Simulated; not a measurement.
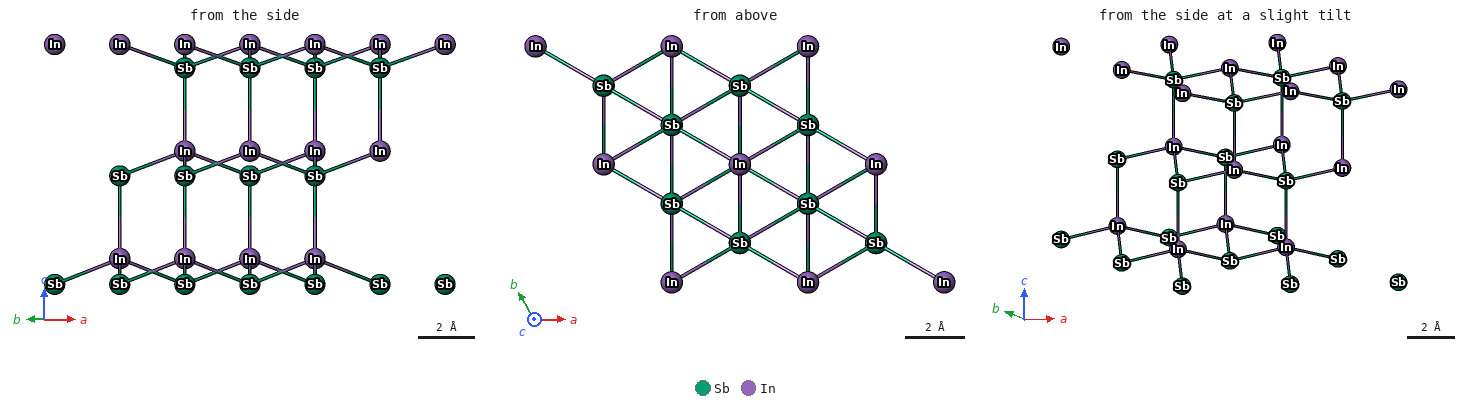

A ball-and-stick picture of a periodic slab, seen from the side, from above and from the side at a slight tilt. The surface normal points up in side views; the vacuum is left out. 2×2 cells are drawn in the plane, with atoms at the edges repeated.

The cell holds 3 In, 3 Sb. The slab was cut from bulk InSb (F-43m).

What do the upper and lower surfaces expose?

Answer. The top face ends in In, the bottom face in Sb. The faces differ, so the slab can carry a dipole.

Read the thickness off the scale bar.

Answer. About 9 Å from the lowest to the highest atom.

Give the sequence of planes from the top.

Answer. Six planes: In / Sb / In / Sb / In / Sb.

Along which plane was the crystal cut?

Answer. (1 1 1).

The numbers come from DFT PBE, scalar-relativistic, plane waves, PAW, using a 420 eV plane-wave basis, a 9×9×1 mesh of k-points, Gaussian smearing of 0.1 eV, no spin polarisation.

Estimate the work function for the two faces.

Answer. 3.39 eV at the top and 5.18 eV at the bottom.

The structure comes from a structure as deposited in the Crystallography Open Database, from which, or from its relaxed cell, a slab was cut. The atoms were relaxed in a fixed cell with the program, DFT PBE, scalar-relativistic, plane waves, PAW.

The PBE relaxation behind this (6 atoms in its input) took 2.5 min of wall time on one thread of AMD EPYC 7R43 (Zen 3), with a peak memory of 0.67 GiB. Launch command: `dft run input.yaml --threads 1 --pin off --max-ram 2560MiB --backend cpu --events-out ev --progress --plain --runs-dir out`. The host was shared, and the program was a development build.
